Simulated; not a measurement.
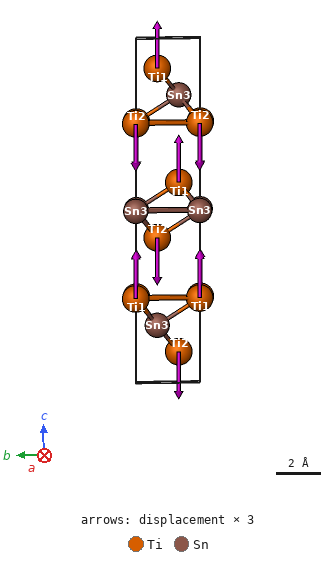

A relaxation of a crystal of Ti2Sn (a generated structure, set up in R-3m) (coarse preliminary run). The starting structure is drawn; purple arrows show the displacements (the part carried along by the change of the cell is left out), 3 times their true length.

The picture is a ball-and-stick view of the conventional cell (3 times the calculation's cell), seen from a free direction. Lengths and directions refer to the drawn axes.

Case: C → Sn on all its sites, cell and atoms relaxed.

All numbers below come from an electronic-structure code, DFT PBEsol, scalar-relativistic, plane waves, PAW. Set-up: plane-wave cutoff 420 eV; k-point mesh 6 × 6 × 6; occupations gaussian; smearing width 0.1 eV; no spin polarisation; cell and atoms relaxed; force threshold 0.05 eV/Å; at most 60 steps.

**Which element moves most?**

Titanium: up to 0.74 Å, against 0.00 Å for tin.

**What happened in the run?**

The largest moves relative to the cell, 0.74 Å, are those of Ti1 and Ti2. Ti1 goes along +c. Sn stays in place. The volume changes by +8.3 %, with a = b 3.375 → 3.075 Å (−8.9 %), c 15.831 → 20.667 Å (+30.5 %). Near-neighbour distances that change, for instance: Ti1–Ti2 3.175 → 5.064 Å, Ti1–Sn3 2.317 → 2.962 Å, Ti1–Ti2 (another image) 3.388 → 2.785 Å, Sn3–Sn3 3.375 → 3.075 Å. New bonds form: Ti1–Ti2 (3.39 → 2.78 Å). The space group stays R-3m (No. 166). After 13 accepted moves (16 points after the start) the energy has fallen by 1866 meV per atom. Largest force component: 8 eV/Å at the start, 0.025 eV/Å at the end. The pressure goes from 58.01 to −0.31 GPa. The line search rejected the trial step at point 11 of the run, counted from 0. The SCF was repeated twice at an unchanged geometry on a basis and grid sized afresh for the cell, which shifted the energy by 38.3 meV per atom at most.

Timing: the PBEsol cell relaxation behind this (3 atoms in its input) took 58 s (wall time) on one thread of Intel Xeon Platinum 8259CL (Skylake/Cascade Lake), with a peak memory of 0.44 GiB. Command: `dft run input.yaml --threads 1 --pin off --max-ram 2560MiB --backend cpu --events-out ev --progress --plain --runs-dir out`. The host was shared with other jobs. The program was a development build.
